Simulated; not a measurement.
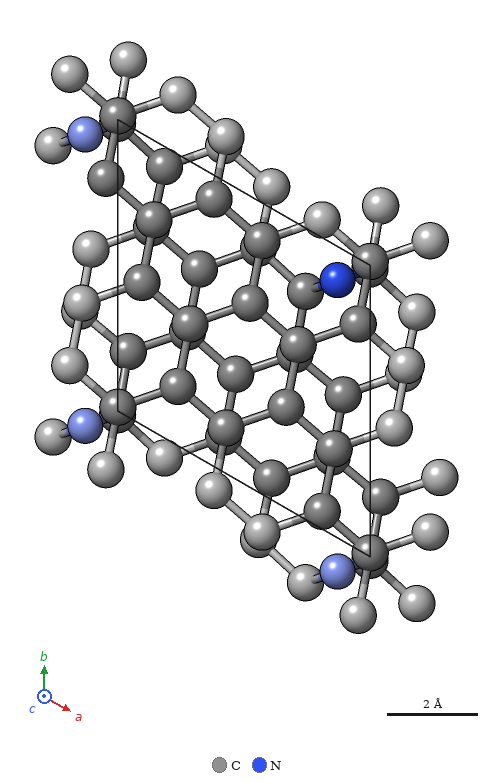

Figure 1. The structure as given in the input (ball-and-stick view of the cell of the calculation, along the c axis; neighbours outside the cell are drawn fainter).

Nudged elastic band of C28N (part 1 of 3)

The run: nudged elastic band of C28N (defect cell, 29 atoms in the cell). Method and program: DFT PBE, scalar-relativistic, plane waves, PAW, no spin polarisation.

The structure derives from a Materials Project entry. It belongs to a series of runs on one base structure; here: climbing-image band for the jump of N by 1.10 A.

Input:
```yaml
crystal:
  lattice:
    - [6.1663319712, 2.1360800542, 0.0]
    - [-1.2332663942, -6.4082401623, 0.0]
    - [0.0, 0.0, -8.4654495156]
  atoms:
    - { symbol: C, position: [0.1433918628, 0.7275052485, 0.7554037215] }
    - { symbol: C, position: [0.5721053155, 0.8703566028, 0.7553672573] }
    - { symbol: C, position: [0.2863458672, 0.4417803767, 0.7550839503] }
    - { symbol: C, position: [0.0005535028, 0.0131088302, 0.7564197344] }
    - { symbol: C, position: [0.7150083073, 0.5846948154, 0.7555812748] }
    - { symbol: C, position: [0.4291407351, 0.1560276205, 0.7550767522] }
    - { symbol: C, position: [0.8577317584, 0.2987910806, 0.7553111906] }
    - { symbol: C, position: [0.1336574045, 0.6953541779, 0.2073795375] }
    - { symbol: C, position: [0.5582955069, 0.8379951678, 0.2105421942] }
    - { symbol: C, position: [0.2765163393, 0.4100041031, 0.2052270985] }
    - { symbol: C, position: [-0.0004700394, -0.0130446833, 0.2449232478] }
    - { symbol: C, position: [0.7017910846, 0.5447030725, 0.2126780217] }
    - { symbol: C, position: [0.4199801764, 0.1207007376, 0.2027581127] }
    - { symbol: C, position: [0.8497393831, 0.2673236721, 0.2098343217] }
    - { symbol: C, position: [0.0958181365, 0.4893941032, 0.7550904938] }
    - { symbol: C, position: [0.5244952395, 0.6322754424, 0.755211947] }
    - { symbol: C, position: [0.2385652775, 0.2035208738, 0.755573066] }
    - { symbol: C, position: [0.9530242845, 0.7751798518, 0.7561236103] }
    - { symbol: C, position: [0.6673128039, 0.3465792086, 0.7551077168] }
    - { symbol: C, position: [0.3815860932, 0.9179152249, 0.7551276579] }
    - { symbol: C, position: [0.8101944098, 0.0607717857, 0.7558408396] }
    - { symbol: C, position: [0.3238149299, 0.6489656111, 0.2026860229] }
    - { symbol: C, position: [0.744109164, 0.7825658138, 0.2445884673] }
    - { symbol: C, position: [0.4672815237, 0.3596470433, 0.2052279674] }
    - { symbol: C, position: [0.1854570388, 0.9316437094, 0.2108417861] }
    - { symbol: C, position: [0.8941305114, 0.5023227881, 0.2098116809] }
    - { symbol: C, position: [0.610164957, 0.0743310448, 0.2072990313] }
    - { symbol: C, position: [0.0420383823, 0.2249072598, 0.2129380675] }
    - { symbol: "N", position: [0.8712950434, 0.8846296275, 0.3915334364] }
basis:
  ecutwfc: 420
  xc_grid: 2
kpoints:
  mp_grid: { grid: [4, 4, 3], shift: [0.0, 0.0, 0.0] }
hamiltonian:
  xc: pbe
scf:
  occupations: { method: gaussian, width: 0.1 }
output:
  forces: true
neb:
  images: 3
  f_tol: 0.05
  max_iterations: 70
  order_check: false
  final_atoms:
    - { symbol: C, position: [0.1553450366, 0.7136968131, 0.7553111906] }
    - { symbol: C, position: [0.5839722223, 0.8564202641, 0.7555812748] }
    - { symbol: C, position: [0.2983991, 0.4280367086, 0.7554037215] }
    - { symbol: C, position: [0.0125370015, -0.0006767441, 0.7553672573] }
    - { symbol: C, position: [0.7268410416, 0.5708750686, 0.7564197344] }
    - { symbol: C, position: [0.4411725997, 0.1422878364, 0.7550767522] }
    - { symbol: C, position: [0.8697202239, 0.2850827043, 0.7550839503] }
    - { symbol: C, position: [0.1318700033, 0.7216891884, 0.2098343217] }
    - { symbol: C, position: [0.5571977022, 0.8696374869, 0.2126780217] }
    - { symbol: C, position: [0.2759824877, 0.4377711669, 0.2073795375] }
    - { symbol: C, position: [-0.0060146248, 0.0131330646, 0.2105421942] }
    - { symbol: C, position: [0.7017110704, 0.5718986108, 0.2449232478] }
    - { symbol: C, position: [0.4150062754, 0.151448395, 0.2027581127] }
    - { symbol: C, position: [0.847773478, 0.2949122321, 0.2052270985] }
    - { symbol: C, position: [0.107861681, 0.4756104349, 0.7550904938] }
    - { symbol: C, position: [0.5364412816, 0.618404287, 0.7561236103] }
    - { symbol: C, position: [0.250614846, 0.1898424782, 0.7551276579] }
    - { symbol: C, position: [0.9648630903, 0.7612341617, 0.7558408396] }
    - { symbol: C, position: [0.6792413105, 0.3328632939, 0.755573066] }
    - { symbol: C, position: [0.3935521189, 0.9041157675, 0.7551077168] }
    - { symbol: C, position: [0.8220659171, 0.0469333319, 0.755211947] }
    - { symbol: C, position: [0.322477991, 0.6772980601, 0.2098116809] }
    - { symbol: C, position: [0.7527423641, 0.8273194074, 0.2445884673] }
    - { symbol: C, position: [0.4604723849, 0.3859715327, 0.2108417861] }
    - { symbol: C, position: [0.1784518021, 0.9612636144, 0.2072990313] }
    - { symbol: C, position: [0.8971545918, 0.5293901891, 0.2129380675] }
    - { symbol: C, position: [0.6066512339, 0.1041470477, 0.2052279674] }
    - { symbol: C, position: [0.0394363955, 0.2476136415, 0.2026860229] }
    - { symbol: "N", position: [0.7276202984, 0.700133528, 0.3915334364] }
```

Machine: 4 threads of Intel Xeon (Sapphire Rapids), 16 GiB of memory available, shared host.

Command:
```bash
dft run input.yaml --threads 4 --pin off --max-ram 8192MiB --backend cpu --events-out ev --progress --plain --runs-dir out
```

Output:
```
Warning: neb: disabling space-group detection — the band's intermediate images generally break the endpoint symmetry, so no spatial operation reduces the k-mesh or symmetrises the density, except that a semilocal band can use its path's symmetry ahead of convergence; time reversal is kept, so that k and −k are solved as one point where they differ and the mesh holds both, and exact exchange and, on two spinor components, a DFT+U term hold to it where the run has them: on two components no moment then forms, and a state that bears one, which a typed moment (crystal.atoms[].spin; refused beside efield: under a hybrid functional) reaches, can lie lower, under hf by electronvolts; crystal.symmetry.detect: false (a key that needs symmetry detection or time reversal refuses this as the deck is read) with time_reversal: false beside it drops time reversal too
Engine: dft, x86_64-unknown-linux-gnu
Pseudopotentials: kind: paw
Pseudopotential: C, paw, valence charge 4, recommended cutoff 420 eV (normal), C.paw
Pseudopotential: N, paw, valence charge 5, recommended cutoff 420 eV (normal), N.paw
Functional definition: PBE
  parameter kappa = 0.804
  parameter beta = 0.06672455060314922
  exchange = pbe_x(kappa = kappa, mu = beta*pi^2/3)
  correlation = pbe_c(beta = beta)
parallel-image band execution: 3 concurrent image workers
NEB image 0
Crystal: 29 atoms, lattice volume = 312.214 Å³
Basis set: ecut = 420 eV, 6089 PW (Γ), exchange–correlation on 90×90×120 points (8 copies of the dense FFT grid, shifted against one another)
Bands: 88, of which v1, the nominal top of the filled ones, is band 59 counted from 1 (58 counted from 0)
Symmetry: 1 space group operations
k-points: 26 of 48 (time reversal used)
Non-local potential: C, projectors of the file, l = 0: 2, l = 1: 2, l = 2: 1
Non-local potential: N, projectors of the file, l = 0: 2, l = 1: 2, l = 2: 1
PAW form: soft (Blöchl's): semilocal exchange-correlation on the pseudo side does not see the compensation charge
PAW one-centre angular grid: C, 110 points (default); XC on 64 Gauss nodes
PAW one-centre angular grid: N, 110 points (default); XC on 64 Gauss nodes
Initial density: superposition of atomic densities (neutral atoms: chi_scale 0, normalization atom), corrected by the library's trained network
Initial wavefunctions: pseudopotential atomic-orbital guess
Functional: x = pbe(κ = 0.804, μ = 0.2195149727645171), c = pbe(β = 0.06672455060314922)
SCF iter   1: F=—  HF=-7406.271916 eV  |F-HF|=—  |Δ(HF+E_count)|=         —  Δρ=1.85e-2  dr2=2.39e0  ethr=1.77e-3  ⟨swp⟩=11.5  Hψ=13963  notcnv=0  defer=289
preconditioner: auto → LDOS  [metal: Δε(μ)=0.061 eV  Ē_g=15.212 eV  σ=0.100 eV  W_gap=0.31  n_scr=60 (ndim 8)  ℏωp=22.7 eV  f_vac=0.200  D(μ)=6.45/eV (n_scr^D=40)  β→1.0]
SCF iter   2: F=—  HF=-7405.988348 eV  |F-HF|=—  |Δ(HF+E_count)|=   2.84e-1  Δρ=8.55e-3  dr2=5.07e-1  ethr=1.77e-3  ⟨swp⟩=2.8  Hψ=4068  notcnv=0  defer=592
SCF iter   3: F=—  HF=-7405.948332 eV  |F-HF|=—  |Δ(HF+E_count)|=   4.00e-2  Δρ=7.95e-3  dr2=3.19e-1  ethr=4.34e-4  ⟨swp⟩=2.0  Hψ=3031  notcnv=0  defer=591
SCF iter   4: F=—  HF=-7405.948780 eV  |F-HF|=—  |Δ(HF+E_count)|=   4.48e-4  Δρ=5.60e-3  dr2=1.78e-1  ethr=2.73e-4  ⟨swp⟩=1.7  Hψ=2271  notcnv=0  defer=585
SCF iter   5: F=—  HF=-7405.931041 eV  |F-HF|=—  |Δ(HF+E_count)|=   1.77e-2  Δρ=2.26e-3  dr2=3.34e-2  ethr=1.52e-4  ⟨swp⟩=2.0  Hψ=2527  notcnv=0  defer=585
SCF iter   6: F=—  HF=-7405.930953 eV  |F-HF|=—  |Δ(HF+E_count)|=   8.79e-5  Δρ=1.04e-3  dr2=1.52e-2  ethr=2.85e-5  ⟨swp⟩=1.9  Hψ=2286  notcnv=0  defer=584
SCF iter   7: F=—  HF=-7405.930975 eV  |F-HF|=—  |Δ(HF+E_count)|=   2.22e-5  Δρ=1.31e-3  dr2=1.08e-2  ethr=1.30e-5  ⟨swp⟩=2.0  Hψ=2413  notcnv=0  defer=582
SCF iter   8: F=—  HF=-7405.929923 eV  |F-HF|=—  |Δ(HF+E_count)|=   1.05e-3  Δρ=7.44e-4  dr2=3.51e-3  ethr=9.21e-6  ⟨swp⟩=1.1  Hψ=2032  notcnv=0  defer=583
SCF iter   9: F=—  HF=-7405.929563 eV  |F-HF|=—  |Δ(HF+E_count)|=   3.60e-4  Δρ=2.51e-4  dr2=3.42e-4  ethr=3.00e-6  ⟨swp⟩=1.0  Hψ=1700  notcnv=0  defer=583
SCF iter  10: F=—  HF=-7405.929536 eV  |F-HF|=—  |Δ(HF+E_count)|=   2.68e-5  Δρ=5.17e-5  dr2=1.87e-5  ethr=2.92e-7  ⟨swp⟩=2.0  Hψ=2259  notcnv=0  defer=586
SCF iter  11: F=—  HF=-7405.929230 eV  |F-HF|=—  |Δ(HF+E_count)|=   3.06e-4  Δρ=1.57e-5  dr2=1.63e-6  ethr=1.60e-8  ⟨swp⟩=2.0  Hψ=2752  notcnv=0  defer=584
SCF iter  12: F=-7405.929230 eV  HF=-7405.929230 eV  |F-HF|=1.10e-8  |Δ(HF+E_count)|=   1.15e-8  Δρ=3.88e-6  dr2=3.96e-8  ethr=8.55e-11  ⟨swp⟩=3.2  Hψ=8313  notcnv=0
SCF 1 converged in 12 iterations: F = -7405.929230 eV  dr2 = 3.96e-8
  greatest PAW one-centre occupation: 0.828 electrons in one spin orbital (limit 2), on the N atom at site 28 (counted from 0), in its partial waves of l = 0
NSCF: frozen V_eff on 26 k-points
NEB image 4
SCF iter   1: F=—  HF=-7406.271657 eV  |F-HF|=—  |Δ(HF+E_count)|=         —  Δρ=1.85e-2  dr2=2.39e0  ethr=1.77e-3  ⟨swp⟩=11.5  Hψ=13873  notcnv=0  defer=305
preconditioner: auto → LDOS  [metal: Δε(μ)=0.061 eV  Ē_g=15.215 eV  σ=0.100 eV  W_gap=0.31  n_scr=60 (ndim 8)  ℏωp=22.7 eV  f_vac=0.200  D(μ)=6.45/eV (n_scr^D=40)  β→1.0]
SCF iter   2: F=—  HF=-7405.988262 eV  |F-HF|=—  |Δ(HF+E_count)|=   2.83e-1  Δρ=8.55e-3  dr2=5.06e-1  ethr=1.77e-3  ⟨swp⟩=2.9  Hψ=4159  notcnv=0  defer=592
SCF iter   3: F=—  HF=-7405.948535 eV  |F-HF|=—  |Δ(HF+E_count)|=   3.97e-2  Δρ=7.95e-3  dr2=3.19e-1  ethr=4.33e-4  ⟨swp⟩=2.0  Hψ=3001  notcnv=0  defer=592
SCF iter   4: F=—  HF=-7405.948829 eV  |F-HF|=—  |Δ(HF+E_count)|=   2.93e-4  Δρ=5.60e-3  dr2=1.78e-1  ethr=2.73e-4  ⟨swp⟩=1.7  Hψ=2277  notcnv=0  defer=585
SCF iter   5: F=—  HF=-7405.931046 eV  |F-HF|=—  |Δ(HF+E_count)|=   1.78e-2  Δρ=2.27e-3  dr2=3.35e-2  ethr=1.52e-4  ⟨swp⟩=2.0  Hψ=2532  notcnv=0  defer=585
SCF iter   6: F=—  HF=-7405.930991 eV  |F-HF|=—  |Δ(HF+E_count)|=   5.50e-5  Δρ=1.05e-3  dr2=1.56e-2  ethr=2.86e-5  ⟨swp⟩=2.0  Hψ=2295  notcnv=0  defer=583
SCF iter   7: F=—  HF=-7405.931090 eV  |F-HF|=—  |Δ(HF+E_count)|=   9.94e-5  Δρ=1.35e-3  dr2=1.15e-2  ethr=1.34e-5  ⟨swp⟩=2.0  Hψ=2411  notcnv=0  defer=581
SCF iter   8: F=—  HF=-7405.929973 eV  |F-HF|=—  |Δ(HF+E_count)|=   1.12e-3  Δρ=7.85e-4  dr2=3.95e-3  ethr=9.81e-6  ⟨swp⟩=1.1  Hψ=2032  notcnv=0  defer=584
SCF iter   9: F=—  HF=-7405.929560 eV  |F-HF|=—  |Δ(HF+E_count)|=   4.12e-4  Δρ=2.74e-4  dr2=4.22e-4  ethr=3.38e-6  ⟨swp⟩=1.0  Hψ=1700  notcnv=0  defer=584
SCF iter  10: F=—  HF=-7405.929526 eV  |F-HF|=—  |Δ(HF+E_count)|=   3.41e-5  Δρ=5.47e-5  dr2=2.13e-5  ethr=3.61e-7  ⟨swp⟩=2.2  Hψ=2274  notcnv=0  defer=586
SCF iter  11: F=—  HF=-7405.929230 eV  |F-HF|=—  |Δ(HF+E_count)|=   2.96e-4  Δρ=1.61e-5  dr2=1.83e-6  ethr=1.82e-8  ⟨swp⟩=2.0  Hψ=2756  notcnv=0  defer=583
SCF iter  12: F=-7405.929230 eV  HF=-7405.929230 eV  |F-HF|=1.30e-8  |Δ(HF+E_count)|=   3.97e-8  Δρ=4.03e-6  dr2=4.32e-8  ethr=8.55e-11  ⟨swp⟩=3.1  Hψ=8309  notcnv=0
SCF 2 converged in 12 iterations: F = -7405.929230 eV  dr2 = 4.32e-8
[... from here on the iterations of each SCF are left out, up to the last one ...]
NSCF: frozen V_eff on 26 k-points
NEB end point (image 0): max|allowed force component| = 1.637e-2 eV/Å (the criterion of neb.relax_end_points is 1.000e-2)
NEB end point (image 4): max|allowed force component| = 1.464e-2 eV/Å (the criterion of neb.relax_end_points is 1.000e-2)
NEB image 1
preconditioner: auto → LDOS  [metal: Δε(μ)=0.003 eV  Ē_g=15.188 eV  σ=0.100 eV  W_gap=0.02  n_scr=60 (ndim 8)  ℏωp=22.7 eV  f_vac=0.199  D(μ)=7.03/eV (n_scr^D=40)  β→1.0]
SCF 3 converged in 12 iterations: F = -7405.229284 eV  dr2 = 6.91e-8
NEB image 2
preconditioner: auto → LDOS  [metal: Δε(μ)=0.005 eV  Ē_g=15.159 eV  σ=0.100 eV  W_gap=0.03  n_scr=60 (ndim 8)  ℏωp=22.7 eV  f_vac=0.199  D(μ)=7.07/eV (n_scr^D=40)  β→1.0]
SCF 4 converged in 15 iterations: F = -7404.363049 eV  dr2 = 4.29e-8
NEB image 3
preconditioner: auto → LDOS  [metal: Δε(μ)=0.011 eV  Ē_g=15.188 eV  σ=0.100 eV  W_gap=0.06  n_scr=60 (ndim 8)  ℏωp=22.7 eV  f_vac=0.200  D(μ)=6.00/eV (n_scr^D=34)  β→1.0]
SCF 5 converged in 12 iterations: F = -7405.225169 eV  dr2 = 1.88e-8
NEB iter   1: max|band force component| = 5.426e0 eV/Å  barrier→ = 1.5662 eV  barrier← = 1.5662 eV  Δτ_max = 0.0994 Å  (63 SCF iters)
NEB image 1
Initial density: handed on by an earlier stage of this run
Initial wavefunctions: those handed on with the density
preconditioner: auto → LDOS  [metal: Δε(μ)=0.005 eV  Ē_g=15.165 eV  σ=0.100 eV  W_gap=0.03  n_scr=60 (ndim 8)  ℏωp=22.7 eV  f_vac=0.201  D(μ)=7.48/eV (n_scr^D=52)  β→1.0]
SCF 6 converged in 9 iterations: F = -7405.620179 eV  dr2 = 3.95e-8
NEB image 2
preconditioner: auto → LDOS  [metal: Δε(μ)=0.006 eV  Ē_g=15.097 eV  σ=0.100 eV  W_gap=0.03  n_scr=60 (ndim 8)  ℏωp=22.7 eV  f_vac=0.201  D(μ)=6.87/eV (n_scr^D=40)  β→1.0]
SCF 7 converged in 14 iterations: F = -7404.790406 eV  dr2 = 2.69e-8
NEB image 3
preconditioner: auto → LDOS  [metal: Δε(μ)=0.066 eV  Ē_g=15.170 eV  σ=0.100 eV  W_gap=0.33  n_scr=60 (ndim 8)  ℏωp=22.7 eV  f_vac=0.202  D(μ)=6.03/eV (n_scr^D=34)  β→1.0]
SCF 8 converged in 10 iterations: F = -7405.615649 eV  dr2 = 1.72e-8
NEB iter   2: max|band force component| = 2.427e0 eV/Å  barrier→ = 1.1388 eV  barrier← = 1.1388 eV  Δτ_max = 0.0517 Å  (33 SCF iters)
[... from here on the SCF iterations and repeated set-up lines of each step are left out, up to the last step ...]
NEB image 1
SCF 9 converged in 8 iterations: F = -7405.708789 eV  dr2 = 8.80e-8
NEB image 2
SCF 10 converged in 13 iterations: F = -7404.889153 eV  dr2 = 2.31e-8
NEB image 3
SCF 11 converged in 9 iterations: F = -7405.751596 eV  dr2 = 4.08e-8
NEB iter   3: max|band force component| = 8.487e-1 eV/Å  barrier→ = 1.0401 eV  barrier← = 1.0401 eV  Δτ_max = 0.0883 Å  (30 SCF iters)
NEB image 1
SCF 12 converged in 9 iterations: F = -7405.852571 eV  dr2 = 1.98e-8
NEB image 2
SCF 13 converged in 11 iterations: F = -7404.902507 eV  dr2 = 8.21e-8
NEB image 3
SCF 14 converged in 9 iterations: F = -7405.663791 eV  dr2 = 4.56e-8
NEB iter   4: max|band force component| = 5.004e-1 eV/Å  barrier→ = 1.0267 eV  barrier← = 1.0267 eV  Δτ_max = 0.1950 Å  (29 SCF iters)
NEB image 1
SCF 15 converged in 9 iterations: F = -7405.916435 eV  dr2 = 3.01e-8
```
